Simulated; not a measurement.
A series of calculations on Pb2O

**1. Relaxation**

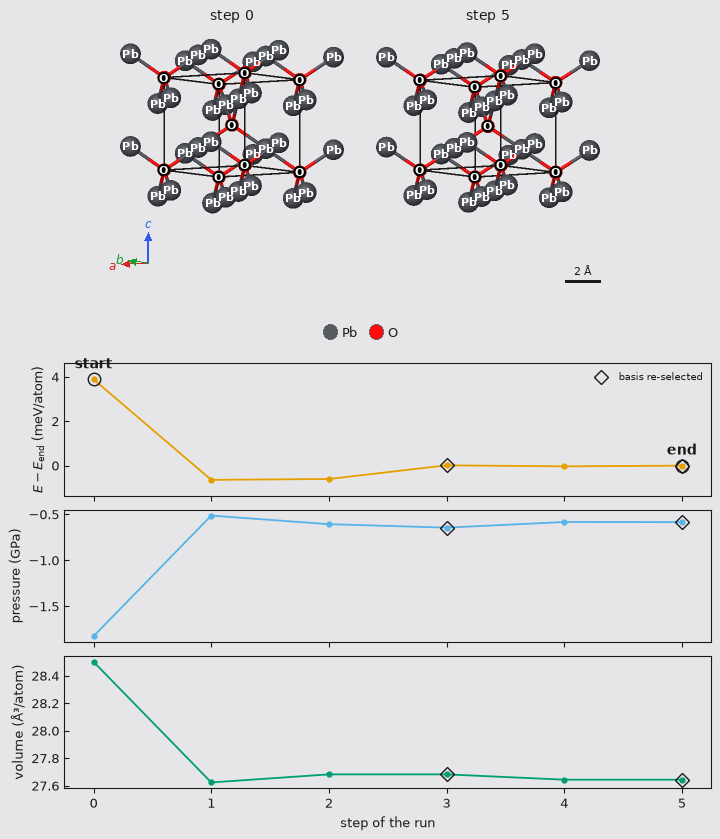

First and last geometry of a relaxation of a crystal of Pb$_{2}$O (set up in P4_2/nnm), with the history of the run. The picture is a ball-and-stick view of the cell of the calculation, seen from a free direction.

Case: biaxial strain in the a-b plane of +3.0 %; c and atoms relaxed.

The calculation used an electronic-structure code, DFT PBE, scalar-relativistic, plane waves, PAW.

Input file:
```yaml
crystal:
  lattice:
    - [5.6396352025, 0.0, 0.0]
    - [0.0, 5.6396352025, 0.0]
    - [0.0, 0.0, 5.3768172513]
  atoms:
    - { symbol: Pb, position: [0.25, 0.25, 0.25] }
    - { symbol: Pb, position: [0.75, 0.75, 0.25] }
    - { symbol: Pb, position: [0.25, 0.75, 0.75] }
    - { symbol: Pb, position: [0.75, 0.25, 0.75] }
    - { symbol: O, position: [0.0, 0.0, 0.0] }
    - { symbol: O, position: [0.5, 0.5, 0.5] }
basis:
  ecutwfc: 420
kpoints:
  mp_grid: { grid: [8, 8, 8] }
hamiltonian:
  xc: pbe
scf:
  occupations: { method: gaussian, width: 0.1 }
output:
  forces: true
  stress: true
  eigenvalues: true
relax:
  adjacent_minimum: "off"
  f_tol: 0.008
  max_steps: 40
  cell: { stress_tol: 0.015, fix: [a, b, gamma] }
```

Run as
```bash
dft run input.yaml --threads 1 --pin off --max-ram 2560MiB --backend cpu --events-out ev --progress --plain --runs-dir out
```

What do the curves and the structures tell?

It converged. The atoms keep their places relative to the cell (all moves are under 0.005 Å). Cell: a = b unchanged at 5.640 Å, c 5.377 → 5.215 Å (−3.0 %). Volume −3.0 %. Near-neighbour distances that change, for instance: Pb1–O5 2.405 → 2.382 Å. The space group stays P4_2/nnm (No. 134). Over 3 accepted moves (5 points after the start) the energy falls by 3.9 meV per atom. All forces vanish by symmetry, so only the cell relaxes. The pressure goes from −1.82 to −0.58 GPa. The SCF was repeated twice at an unchanged geometry on a basis and grid sized afresh for the cell, which shifted the energy by 0.6 meV per atom at most.

**2. Relaxation**

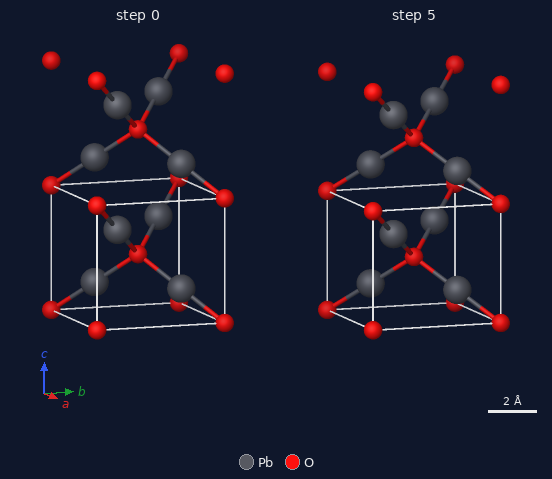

The structure of solid Pb₂O (set up in P4_2/nnm) before (left) and after (right) a relaxation, at one scale.

The picture is a ball-and-stick view of the cell of the calculation, repeated 1 × 1 × 2 with one cell outlined, seen slightly off an axis.

Case: biaxial strain in the a-b plane of +4.5 %; c and atoms relaxed.

Level of theory: DFT PBE, scalar-relativistic, plane waves, PAW. (plane-wave cutoff 420 eV; k-point mesh 8 × 8 × 8; occupations gaussian; smearing width 0.1 eV; no spin polarisation; cell relaxed at fixed a, b, gamma; force threshold 0.008 eV/Å; at most 40 steps)

Question: Describe what moved and what it gained.

Answer: The atoms keep their places relative to the cell (all moves are under 0.005 Å). The volume changes by −4.5 %, with a = b unchanged at 5.722 Å, c 5.328 → 5.086 Å (−4.5 %). Among the contacts that change: O–Pb 2.422 → 2.389 Å. Bond angles that change, for instance: Pb–O–Pb 113.3° → 115.7°. The space group stays P4_2/nnm (No. 134). Over 3 accepted moves (5 points after the start) the energy falls by 8.4 meV per atom. All forces vanish by symmetry, so only the cell relaxes. The pressure goes from −2.61 to −0.87 GPa. At 2 points the geometry stayed and the basis and grid were re-selected for the new cell (energy shift of 0.8 meV per atom at most each time). Cost: 4 min on 1 thread of Arm Neoverse V1, with other jobs on the host, peak memory 0.64 GiB.

**3. A change**

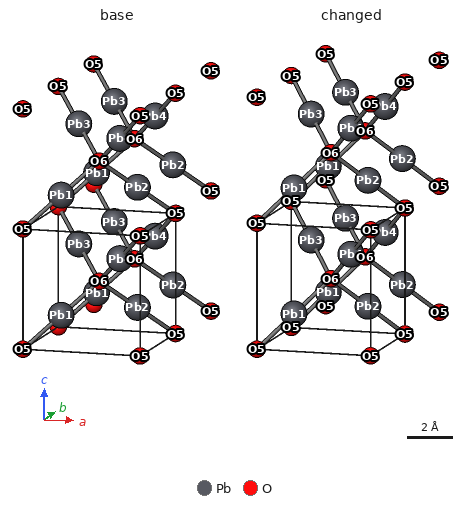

Left: solid Pb2O (set up in Pn-3m). Right: the same structure after one change, at the same scale. A ball-and-stick model of the cell of the calculation, repeated 1 × 2 × 2 with one cell outlined, seen slightly off an axis.

Theory: DFT PBE, scalar-relativistic, plane waves, PAW. Settings: plane-wave cutoff 420 eV; k-point mesh 8 × 8 × 8; occupations gaussian; smearing width 0.1 eV; no spin polarisation.

Q: Which change leads from the left to the right?

A: Biaxial strain in the a–b plane, −3.0 %, is applied. The c axis and the atoms are relaxed.

Q: What does the change do?

A: Energy change: +4.6 meV per atom. Pressure: 0.0 GPa before, 0.6 GPa after. The principal stresses (compression positive) are 0.0 GPa along c and 0.9 GPa across it. Cell: a = b 5.475 → 5.311 Å (−3.0 %), c 5.475 → 5.740 Å (+4.8 %). Volume −1.4 %. The atoms keep their places relative to the cell (all moves are under 0.005 Å). Some distances before and after: O–Pb 2.371 → 2.363 Å. The space group (tolerance 0.01 Å) goes from Pn-3m (No. 224) to P4_2/nnm (No. 134).
